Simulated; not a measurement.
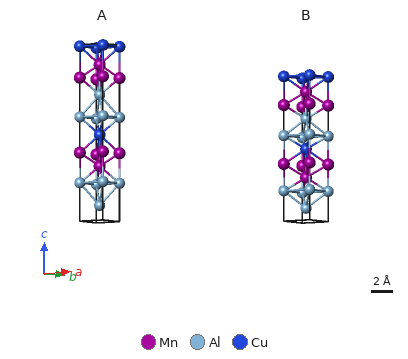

Two geometries of crystalline Mn₂Al₂Cu (set up in I4mm) (coarse preliminary run), drawn at one scale. One is the start of a relaxation, the other its converged end. The picture is a ball-and-stick view of the conventional cell (2 times the calculation's cell), seen from a free direction. Lengths and directions refer to the drawn axes.

The calculation used DFT PBE, scalar-relativistic, plane waves, PAW. Set-up: plane-wave cutoff 420 eV; k-point mesh 8 × 8 × 8; occupations gaussian; smearing width 0.1 eV; collinear spin; cell and atoms relaxed; force threshold 0.04 eV/Å; at most 70 steps.

### Which geometry has the lower energy?

Structure B is the relaxed one. A Mn atom moves most relative to the cell: 0.15 Å along −c. By element the largest moves are Mn 0.15 Å, Cu 0.13 Å, Al 0.11 Å. The volume changes by +2.4 %, with a = b 2.737 → 3.060 Å (+11.8 %), c 17.038 → 13.962 Å (−18.1 %). Among the contacts that change: Al–Mn 3.450 → 2.735 Å, Al–Al 2.737 → 3.060 Å, Cu–Cu 2.737 → 3.060 Å, Mn–Mn 2.737 → 3.060 Å. The space group stays I4mm (No. 107). After 14 accepted moves (19 points after the start) the energy has fallen by 38.8 meV per atom. Largest force component: 0.6 eV/Å at the start, 0.011 eV/Å at the end. Pressure: 3.82 GPa at the start and −0.07 GPa at the end. The line search rejected the trial steps at points 3, 10, 11 of the run, counted from 0. At 2 points the geometry stayed and the basis and grid were re-selected for the new cell (energy shift of 4.8 meV per atom at most each time). The program noted that the starting moments weren't kept. The run may lie on a higher electronic state than the lowest, so the end point isn't shown to be the ground-state structure.

Run time: the PBE cell relaxation behind this (5 atoms in its input) needed 4.9 min of wall time on 4 threads of Arm Neoverse V1, with a peak memory of 0.96 GiB. Command: `dft run input.yaml --threads 4 --pin off --max-ram 8192MiB --backend cpu --events-out ev --progress --plain --runs-dir out`. The host was shared with other jobs. The program was a development build.
